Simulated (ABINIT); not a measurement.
**Run report: HfB, geometry relaxation (part 2 of 2)**

HfB (Fm-3m, 2 atoms in the cell); Kohn-Sham DFT of a periodic cell, PBEsol, JTH PAW PBE v2.0, no spin polarisation (ABINIT 10.8.3); cutoff 517.02 eV, 10×10×10 k-mesh, fermi-dirac of 0.05 eV. The structure derives from an entry of the Crystallography Open Database.

Geometry of the input (Å; fractional positions):
```
0.0000  2.3100  2.3100
2.3100  0.0000  2.3100
2.3100  2.3100  0.0000
Hf 0.5000  0.5000  0.5000
B  0.0000  0.0000  0.0000
```

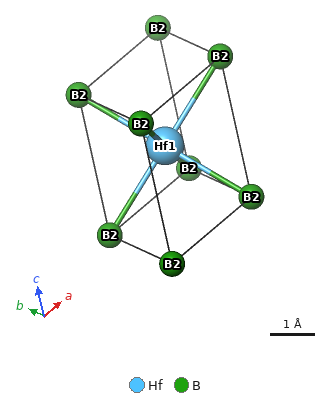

*The geometry at step 2 of the log (ball-and-stick view of the cell of the calculation, seen slightly off an axis; atoms are numbered from 1 in the order of the input).*

### The program's output, continued
```
 Cartesian coordinates (xcart) [bohr]
  4.47612177016974E+00  4.47612177016974E+00  4.47612177016974E+00
  0.00000000000000E+00  0.00000000000000E+00  0.00000000000000E+00
 Reduced coordinates (xred)
  5.00000000000000E-01  5.00000000000000E-01  5.00000000000000E-01
  0.00000000000000E+00  0.00000000000000E+00  0.00000000000000E+00
 Cartesian forces (fcart) [Ha/bohr]; max,rms= 0.00000E+00 0.00000E+00 (free atoms)
 -0.00000000000000E+00 -0.00000000000000E+00 -0.00000000000000E+00
 -0.00000000000000E+00 -0.00000000000000E+00 -0.00000000000000E+00
 Gradient of E wrt nuclear positions in reduced coordinates (gred)
  0.00000000000000E+00  0.00000000000000E+00  0.00000000000000E+00
  0.00000000000000E+00  0.00000000000000E+00  0.00000000000000E+00
 Scale of Primitive Cell (acell) [bohr]
  6.33019211420751E+00  6.33019211420751E+00  6.33019211420751E+00
 Real space primitive translations (rprimd) [bohr]
  0.00000000000000E+00  4.47612177016974E+00  4.47612177016974E+00
  4.47612177016974E+00  0.00000000000000E+00  4.47612177016974E+00
  4.47612177016974E+00  4.47612177016974E+00  0.00000000000000E+00
 Unitary Cell Volume (ucvol) [Bohr^3]=  1.79364162432544E+02
 Angles (23,13,12)= [degrees]
  6.00000000000000E+01  6.00000000000000E+01  6.00000000000000E+01
 Lengths [Bohr]
  6.33019211420751E+00  6.33019211420751E+00  6.33019211420751E+00
 Stress tensor in cartesian coordinates (strten) [Ha/bohr^3]
 -2.38716526922408E-04  0.00000000000000E+00  0.00000000000000E+00
  0.00000000000000E+00 -2.38716526922408E-04  0.00000000000000E+00
  0.00000000000000E+00  0.00000000000000E+00 -2.38716526922381E-04
 Total energy (etotal) [Ha]= -5.29723581373297E+01

 Difference of energy with previous step (new-old):
           Absolute (Ha)=-6.81741E-03
           Relative     =-1.28706E-04

--- Iteration: ( 3/60) Internal Cycle: (1/1)
--------------------------------------------------------------------------------

---SELF-CONSISTENT-FIELD CONVERGENCE--------------------------------------------

--- !BeginCycle
iteration_state: {dtset: 1, itime: 3, icycle: 1, }
solver: {iscf: 17, nstep: 100, nline: 4, wfoptalg: 10, }
tolerances: {tolvrs: 1.00E-09, }
...

     iter   Etot(hartree)      deltaE(h)  residm     nres2
 ETOT  1  -52.974716501830    -5.297E+01 4.726E-03 1.048E+00
 ETOT  2  -52.973187186423     1.529E-03 4.561E-05 3.698E-02
 ETOT  3  -52.973130163575     5.702E-05 9.159E-05 4.960E-03
 ETOT  4  -52.973120221865     9.942E-06 5.830E-05 1.691E-04
 ETOT  5  -52.973120252864    -3.100E-08 1.068E-04 5.739E-06
 ETOT  6  -52.973120256523    -3.659E-09 6.409E-05 1.956E-07
 ETOT  7  -52.973120256537    -1.369E-11 1.168E-04 1.679E-08
 ETOT  8  -52.973120256509     2.710E-11 7.801E-05 4.439E-10

 At SCF step    8       nres2   =  4.44E-10 < tolvrs=  1.00E-09 =>converged.

 Cartesian components of stress tensor (hartree/bohr^3)
  sigma(1 1)= -2.61283388E-05  sigma(3 2)=  0.00000000E+00
  sigma(2 2)= -2.61283388E-05  sigma(3 1)=  0.00000000E+00
  sigma(3 3)= -2.61283388E-05  sigma(2 1)=  0.00000000E+00

--- !ResultsGS
iteration_state: {dtset: 1, itime: 3, icycle: 1, }
comment   : Summary of ground state results
lattice_vectors:
- [  0.0000000,   4.5245507,   4.5245507, ]
- [  4.5245507,   0.0000000,   4.5245507, ]
- [  4.5245507,   4.5245507,   0.0000000, ]
lattice_lengths: [   6.39868,    6.39868,    6.39868, ]
lattice_angles: [ 60.000,  60.000,  60.000, ] # degrees, (23, 13, 12)
lattice_volume:   1.8524922E+02
convergence: {deltae:  2.710E-11, res2:  4.439E-10, residm:  7.801E-05, diffor: null, }
etotal    :  -5.29731203E+01
entropy   :   0.00000000E+00
fermie    :  -2.94580138E-02
cartesian_stress_tensor: # hartree/bohr^3
- [ -2.61283388E-05,   0.00000000E+00,   0.00000000E+00, ]
- [  0.00000000E+00,  -2.61283388E-05,   0.00000000E+00, ]
- [  0.00000000E+00,   0.00000000E+00,  -2.61283388E-05, ]
pressure_GPa:   7.6872E-01
xred      :
- [  5.0000E-01,   5.0000E-01,   5.0000E-01, Hf]
- [  0.0000E+00,   0.0000E+00,   0.0000E+00,  B]
cartesian_forces: # hartree/bohr
- [ -0.00000000E+00,  -0.00000000E+00,  -0.00000000E+00, ]
- [ -0.00000000E+00,  -0.00000000E+00,  -0.00000000E+00, ]
force_length_stats: {min:   0.00000000E+00, max:   0.00000000E+00, mean:   0.00000000E+00, }
...

 Integrated electronic density in atomic spheres:
 ------------------------------------------------
 Atom  Sphere_radius  Integrated_density
    1        2.41119          9.60818458
    2        1.70617          1.71386897

---OUTPUT-----------------------------------------------------------------------

 Cartesian coordinates (xcart) [bohr]
  4.52455073492963E+00  4.52455073492963E+00  4.52455073492963E+00
  0.00000000000000E+00  0.00000000000000E+00  0.00000000000000E+00
 Reduced coordinates (xred)
  5.00000000000000E-01  5.00000000000000E-01  5.00000000000000E-01
  0.00000000000000E+00  0.00000000000000E+00  0.00000000000000E+00
 Cartesian forces (fcart) [Ha/bohr]; max,rms= 0.00000E+00 0.00000E+00 (free atoms)
 -0.00000000000000E+00 -0.00000000000000E+00 -0.00000000000000E+00
 -0.00000000000000E+00 -0.00000000000000E+00 -0.00000000000000E+00
 Gradient of E wrt nuclear positions in reduced coordinates (gred)
  0.00000000000000E+00  0.00000000000000E+00  0.00000000000000E+00
  0.00000000000000E+00  0.00000000000000E+00  0.00000000000000E+00
 Scale of Primitive Cell (acell) [bohr]
  6.39868101298264E+00  6.39868101298264E+00  6.39868101298264E+00
 Real space primitive translations (rprimd) [bohr]
  0.00000000000000E+00  4.52455073492963E+00  4.52455073492963E+00
  4.52455073492963E+00  0.00000000000000E+00  4.52455073492963E+00
  4.52455073492963E+00  4.52455073492963E+00  0.00000000000000E+00
 Unitary Cell Volume (ucvol) [Bohr^3]=  1.85249217831111E+02
 Angles (23,13,12)= [degrees]
  6.00000000000000E+01  6.00000000000000E+01  6.00000000000000E+01
 Lengths [Bohr]
  6.39868101298264E+00  6.39868101298264E+00  6.39868101298264E+00
 Stress tensor in cartesian coordinates (strten) [Ha/bohr^3]
 -2.61283388470757E-05  0.00000000000000E+00  0.00000000000000E+00
  0.00000000000000E+00 -2.61283388470618E-05  0.00000000000000E+00
  0.00000000000000E+00  0.00000000000000E+00 -2.61283388470757E-05
 Total energy (etotal) [Ha]= -5.29731202565094E+01

 Difference of energy with previous step (new-old):
           Absolute (Ha)=-7.62119E-04
           Relative     =-1.43870E-05

--- Iteration: ( 4/60) Internal Cycle: (1/1)
--------------------------------------------------------------------------------

---SELF-CONSISTENT-FIELD CONVERGENCE--------------------------------------------

--- !BeginCycle
iteration_state: {dtset: 1, itime: 4, icycle: 1, }
solver: {iscf: 17, nstep: 100, nline: 4, wfoptalg: 10, }
tolerances: {tolvrs: 1.00E-09, }
...

     iter   Etot(hartree)      deltaE(h)  residm     nres2
 ETOT  1  -52.973156062467    -5.297E+01 1.528E-04 1.678E-02
 ETOT  2  -52.973131198132     2.486E-05 5.706E-05 5.904E-04
 ETOT  3  -52.973130238150     9.600E-07 1.346E-04 7.634E-05
 ETOT  4  -52.973130084773     1.534E-07 6.801E-05 3.402E-06
 ETOT  5  -52.973130084075     6.981E-10 1.261E-04 9.318E-08
 ETOT  6  -52.973130084172    -9.656E-11 6.305E-05 3.751E-09
 ETOT  7  -52.973130084182    -9.933E-12 1.101E-04 3.846E-10

 At SCF step    7       nres2   =  3.85E-10 < tolvrs=  1.00E-09 =>converged.

 Cartesian components of stress tensor (hartree/bohr^3)
  sigma(1 1)= -9.38155728E-07  sigma(3 2)=  0.00000000E+00
  sigma(2 2)= -9.38155728E-07  sigma(3 1)=  0.00000000E+00
  sigma(3 3)= -9.38155728E-07  sigma(2 1)=  0.00000000E+00

--- !ResultsGS
iteration_state: {dtset: 1, itime: 4, icycle: 1, }
comment   : Summary of ground state results
lattice_vectors:
- [  0.0000000,   4.5307231,   4.5307231, ]
- [  4.5307231,   0.0000000,   4.5307231, ]
- [  4.5307231,   4.5307231,   0.0000000, ]
lattice_lengths: [   6.40741,    6.40741,    6.40741, ]
lattice_angles: [ 60.000,  60.000,  60.000, ] # degrees, (23, 13, 12)
lattice_volume:   1.8600840E+02
convergence: {deltae: -9.933E-12, res2:  3.846E-10, residm:  1.101E-04, diffor: null, }
etotal    :  -5.29731301E+01
entropy   :   0.00000000E+00
fermie    :  -2.95870132E-02
cartesian_stress_tensor: # hartree/bohr^3
- [ -9.38155728E-07,   0.00000000E+00,   0.00000000E+00, ]
- [  0.00000000E+00,  -9.38155728E-07,   0.00000000E+00, ]
- [  0.00000000E+00,   0.00000000E+00,  -9.38155728E-07, ]
pressure_GPa:   2.7601E-02
xred      :
- [  5.0000E-01,   5.0000E-01,   5.0000E-01, Hf]
- [  0.0000E+00,   0.0000E+00,   0.0000E+00,  B]
cartesian_forces: # hartree/bohr
- [ -0.00000000E+00,  -0.00000000E+00,  -0.00000000E+00, ]
- [ -0.00000000E+00,  -0.00000000E+00,  -0.00000000E+00, ]
force_length_stats: {min:   0.00000000E+00, max:   0.00000000E+00, mean:   0.00000000E+00, }
...

 Integrated electronic density in atomic spheres:
 ------------------------------------------------
 Atom  Sphere_radius  Integrated_density
    1        2.41119          9.59113870
    2        1.70617          1.71582519

---OUTPUT-----------------------------------------------------------------------

 Cartesian coordinates (xcart) [bohr]
  4.53072312622579E+00  4.53072312622579E+00  4.53072312622579E+00
  0.00000000000000E+00  0.00000000000000E+00  0.00000000000000E+00
 Reduced coordinates (xred)
  5.00000000000000E-01  5.00000000000000E-01  5.00000000000000E-01
  0.00000000000000E+00  0.00000000000000E+00  0.00000000000000E+00
 Cartesian forces (fcart) [Ha/bohr]; max,rms= 0.00000E+00 0.00000E+00 (free atoms)
 -0.00000000000000E+00 -0.00000000000000E+00 -0.00000000000000E+00
 -0.00000000000000E+00 -0.00000000000000E+00 -0.00000000000000E+00
 Gradient of E wrt nuclear positions in reduced coordinates (gred)
  0.00000000000000E+00  0.00000000000000E+00  0.00000000000000E+00
  0.00000000000000E+00  0.00000000000000E+00  0.00000000000000E+00
 Scale of Primitive Cell (acell) [bohr]
  6.40741009246593E+00  6.40741009246593E+00  6.40741009246593E+00
 Real space primitive translations (rprimd) [bohr]
  0.00000000000000E+00  4.53072312622579E+00  4.53072312622579E+00
  4.53072312622579E+00  0.00000000000000E+00  4.53072312622579E+00
  4.53072312622579E+00  4.53072312622579E+00  0.00000000000000E+00
 Unitary Cell Volume (ucvol) [Bohr^3]=  1.86008403419292E+02
 Angles (23,13,12)= [degrees]
  6.00000000000000E+01  6.00000000000000E+01  6.00000000000000E+01
 Lengths [Bohr]
  6.40741009246593E+00  6.40741009246593E+00  6.40741009246593E+00
 Stress tensor in cartesian coordinates (strten) [Ha/bohr^3]
 -9.38155727589485E-07  0.00000000000000E+00  0.00000000000000E+00
  0.00000000000000E+00 -9.38155727582546E-07  0.00000000000000E+00
  0.00000000000000E+00  0.00000000000000E+00 -9.38155727568668E-07
 Total energy (etotal) [Ha]= -5.29731300841818E+01

 Difference of energy with previous step (new-old):
           Absolute (Ha)=-9.82767E-06
           Relative     =-1.85522E-07

 At Broyd/MD step   4, gradients are converged :
  max grad (force/stress) = 9.3816E-05 < tolmxf= 2.0000E-04 ha/bohr (free atoms)

================================================================================

 ----iterations are completed or convergence reached----

 Mean square residual over all n,k,spin=   19.538E-08; max=  11.008E-05
 reduced coordinates (array xred) for    2 atoms
       0.500000000000      0.500000000000      0.500000000000
       0.000000000000      0.000000000000      0.000000000000
 rms dE/dt=  0.0000E+00; max dE/dt=  0.0000E+00; dE/dt below (all hartree)
    1       0.000000000000      0.000000000000      0.000000000000
    2       0.000000000000      0.000000000000      0.000000000000

 cartesian coordinates (angstrom) at end:
    1      2.39755542568335     2.39755542568335     2.39755542568335
    2      0.00000000000000     0.00000000000000     0.00000000000000

 cartesian forces (hartree/bohr) at end:
    1     -0.00000000000000    -0.00000000000000    -0.00000000000000
    2     -0.00000000000000    -0.00000000000000    -0.00000000000000
 frms,max,avg= 0.0000000E+00 0.0000000E+00   0.000E+00  0.000E+00  0.000E+00 h/b

 cartesian forces (eV/Angstrom) at end:
    1     -0.00000000000000    -0.00000000000000    -0.00000000000000
    2     -0.00000000000000    -0.00000000000000    -0.00000000000000
 frms,max,avg= 0.0000000E+00 0.0000000E+00   0.000E+00  0.000E+00  0.000E+00 e/A
 length scales=  6.407410092466  6.407410092466  6.407410092466 bohr
              =  3.390655399543  3.390655399543  3.390655399543 angstroms
 Fermi (or HOMO) energy (eV) =  -0.80510   Average Vxc (eV)= -11.98579
 Eigenvalues (   eV  ) for nkpt=  47  k points:
 kpt#   1, nband= 12, wtk=  0.00100, kpt=  0.0000  0.0000  0.0000 (reduced coord)
 -61.08630  -29.59790  -29.59790  -29.59790   -9.97413    1.26044    1.26044    1.26044
   2.90426    2.90426    2.90426    3.01340
 prteigrs : prtvol=0 or 1, do not print more k-points.

--- !EnergyTerms
iteration_state     : {dtset: 1, itime: 4, icycle: 1, }
comment             : Components of total free energy in Hartree
kinetic             :  7.01969631798092E+00
hartree             :  6.31836976153281E+00
xc                  : -1.00876356524649E+01
Ewald energy        : -4.30364338825833E+01
psp_core            :  7.82414983502347E+00
local_psp           : -1.16979063665749E+00
PAW spherical_terms : -1.98409413883595E+01
internal            : -5.29725856455280E+01
'-kT*entropy'       : -5.43287816396426E-04
total_energy        : -5.29731289333444E+01
total_energy_eV     : -1.44147227206339E+03
...

--- !EnergyTermsDC
iteration_state     : {dtset: 1, itime: 4, icycle: 1, }
comment             : '"Double-counting" decomposition of free energy'
band_energy         : -1.19711769406370E+01
Ewald energy        : -4.30364338825833E+01
psp_core            :  7.82414983502347E+00
xc_dc               : -1.10352920754099E+01
PAW spherical_terms :  5.24616626724132E+00
internal            : -5.29725867963654E+01
'-kT*entropy'       : -5.43287816396426E-04
total_energy_dc     : -5.29731300841818E+01
total_energy_dc_eV  : -1.44147230337927E+03
...

--- !EnergyTermsWithPAWCore
iteration_state     : {dtset: 1, itime: 4, icycle: 1, }
comment             : 'Components of total free energy, including PAW core contributions'
Total energy        : -1.50987520494371E+04
Total energy DC     : -1.50987520505879E+04
Total energy (eV)   : -4.10857973849530E+05
Total energy DC (eV): -4.10857973880846E+05
...

 Cartesian components of stress tensor (hartree/bohr^3)
  sigma(1 1)= -9.38155728E-07  sigma(3 2)=  0.00000000E+00
  sigma(2 2)= -9.38155728E-07  sigma(3 1)=  0.00000000E+00
  sigma(3 3)= -9.38155728E-07  sigma(2 1)=  0.00000000E+00

-Cartesian components of stress tensor (GPa)         [Pressure=  2.7601E-02 GPa]
- sigma(1 1)= -2.76014944E-02  sigma(3 2)=  0.00000000E+00
- sigma(2 2)= -2.76014944E-02  sigma(3 1)=  0.00000000E+00
- sigma(3 3)= -2.76014944E-02  sigma(2 1)=  0.00000000E+00

== END DATASET(S) ==============================================================
================================================================================

 -outvars: echo values of variables after computation  --------
            acell      6.4074100925E+00  6.4074100925E+00  6.4074100925E+00 Bohr
           etotal     -5.2973130084E+01
            fcart     -0.0000000000E+00 -0.0000000000E+00 -0.0000000000E+00
                      -0.0000000000E+00 -0.0000000000E+00 -0.0000000000E+00
            rprim      0.0000000000E+00  7.0710678119E-01  7.0710678119E-01
                       7.0710678119E-01  0.0000000000E+00  7.0710678119E-01
                       7.0710678119E-01  7.0710678119E-01  0.0000000000E+00
           strten     -9.3815572759E-07 -9.3815572758E-07 -9.3815572757E-07
                       0.0000000000E+00  0.0000000000E+00  0.0000000000E+00
           xangst      2.3975554257E+00  2.3975554257E+00  2.3975554257E+00
                       0.0000000000E+00  0.0000000000E+00  0.0000000000E+00
             xred      5.0000000000E-01  5.0000000000E-01  5.0000000000E-01
                       0.0000000000E+00  0.0000000000E+00  0.0000000000E+00
 Calculation completed.
```

### Trajectory as extended XYZ (Å, eV, eV/Å), 4 frames, from step=0 to step=3
```
2
Lattice="0.0000 2.3100 2.3100 2.3100 0.0000 2.3100 2.3100 2.3100 0.0000" Properties=species:S:1:pos:R:3:forces:R:3 step=0 energy=-1441.26579
Hf    2.3100    2.3100    2.3100    0.0000   0.0000   0.0000
B     0.0000    0.0000    0.0000    0.0000   0.0000   0.0000
2
Lattice="0.0000 2.3687 2.3687 2.3687 0.0000 2.3687 2.3687 2.3687 0.0000" Properties=species:S:1:pos:R:3:forces:R:3 step=1 energy=-1441.45130
Hf    2.3687    2.3687    2.3687    0.0000   0.0000   0.0000
B     0.0000    0.0000    0.0000    0.0000   0.0000   0.0000
2
Lattice="0.0000 2.3943 2.3943 2.3943 0.0000 2.3943 2.3943 2.3943 0.0000" Properties=species:S:1:pos:R:3:forces:R:3 step=2 energy=-1441.47204
Hf    2.3943    2.3943    2.3943    0.0000   0.0000   0.0000
B     0.0000    0.0000    0.0000    0.0000   0.0000   0.0000
2
Lattice="0.0000 2.3976 2.3976 2.3976 0.0000 2.3976 2.3976 2.3976 0.0000" Properties=species:S:1:pos:R:3:forces:R:3 step=3 energy=-1441.47230
Hf    2.3976    2.3976    2.3976    0.0000   0.0000   0.0000
B     0.0000    0.0000    0.0000    0.0000   0.0000   0.0000
```

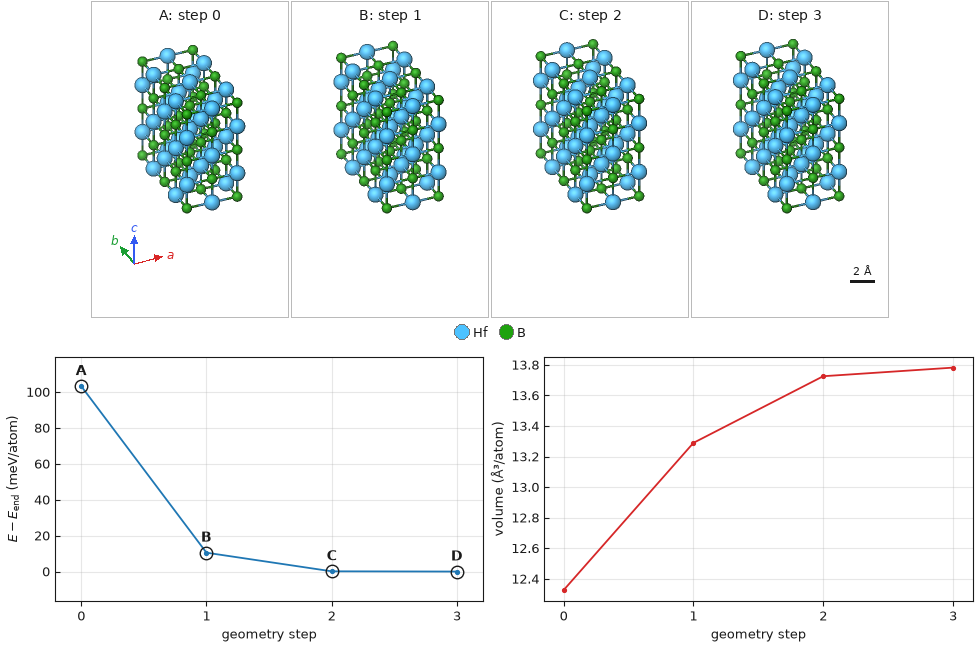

*Frames of the relaxation (ball-and-stick view of the cell 4 times as large as that of the calculation, set on its symmetry axes, repeated 1 × 2 × 2, seen at an oblique angle) above the curves, on which the letters mark them (steps are counted from 0).*

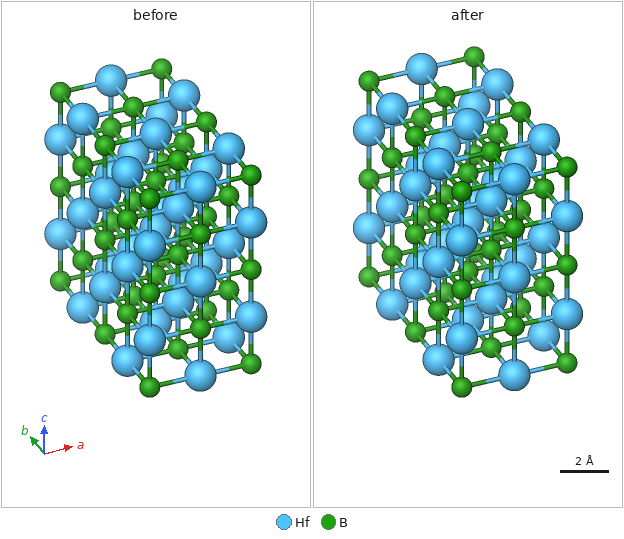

*Before (left) and after (right) the relaxation, at one scale (ball-and-stick view of the cell 4 times as large as that of the calculation, set on its symmetry axes, repeated 1 × 2 × 2, seen at an oblique angle).*

After 3 geometry steps the energy has fallen by 103 meV per atom. All forces vanish by symmetry, so only the cell relaxes. The atoms keep their places relative to the cell (all moves are under 0.005 Å). Cell: a = b = c 4.620 → 4.795 Å (+3.8 %). Volume +11.8 %. Distances before and after: Hf1–B2 2.310 → 2.398 Å. The space group stays Fm-3m (No. 225). (Atoms are counted from 1 in the order of the input.)

Cost: the PBEsol cell relaxation behind this (2 atoms in its input) took 1.7 min of wall time on one thread of AMD EPYC 7R43 (Zen 3). Command: `abinit run.abi > log 2>&1`. The host was shared with other jobs.
